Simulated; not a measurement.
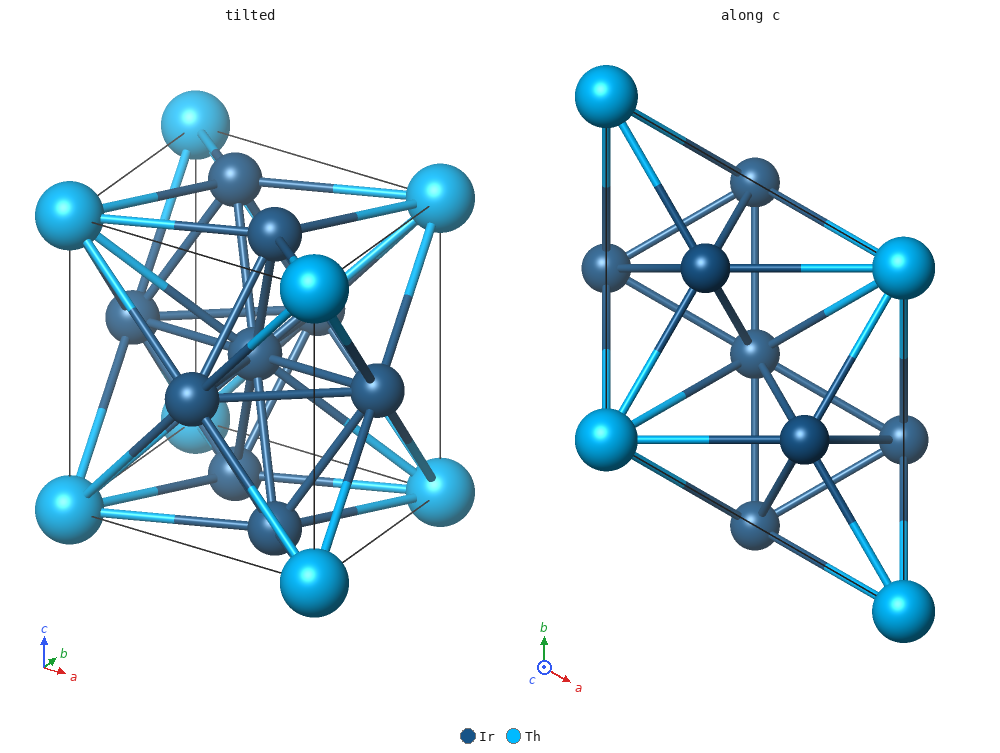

This ball-and-stick model is shown slightly off an axis and along the c axis. The box is the conventional unit cell; atoms on or close to its faces, edges and corners are drawn wherever they repeat. Cell: a = 5.33 Å, b = 5.33 Å, c = 4.30 Å, α = 90.00°, β = 90.00°, γ = 120.00°.

The structure is a structure as deposited in the Crystallography Open Database, scaled to 100.8 % of the listed volume; no relaxation was done. It went into a calculation with the program.

> What is this?

Formula: ThIr5. Space group P6/mmm (No. 191), lattice primitive hexagonal. The arrangement is known as CaCu₅ type. It has 6 atoms to the cell (1 Th, 5 Ir). Th is coordinated by 18 Ir at about 3.1 to 3.4 Å. Some metal-metal contacts may not be counted. The bonds build a three-dimensional framework.

Electronic-structure method: unnamed code, DFT, PAW plane waves, LDA+U, spin-orbit. Parameters: an energy cutoff of 420 eV, Brillouin-zone sampling on a 5×5×5 mesh, Fermi-Dirac smearing of 0.1 eV, U_eff = 2.59 eV on Ir d, no moments seeded, so the run stays non-magnetic, spinor wavefunctions.

> Is it conducting or gapped at this level?

No gap: in this calculation bands cross the Fermi level.

> What charge does Bader's analysis assign to each element?

Th +2.03 e; Ir -0.44 to -0.38 e.

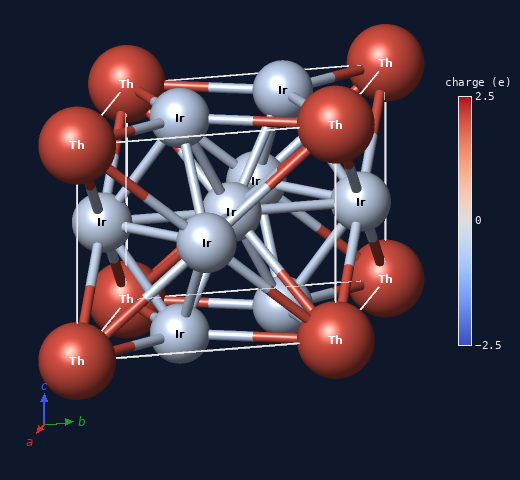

The atoms coloured by those charges. The run's cell of 6 atoms is drawn.

> Does this geometry sit at a stationary point of the energy?

No. All forces vanish to within 0.01 eV/Å. The pressure is -7.2 GPa, so the cell would contract.

The run behind this (6 atoms in its input) took 2.1 min of wall time on 2 threads (processor not recorded). The program was a development build.
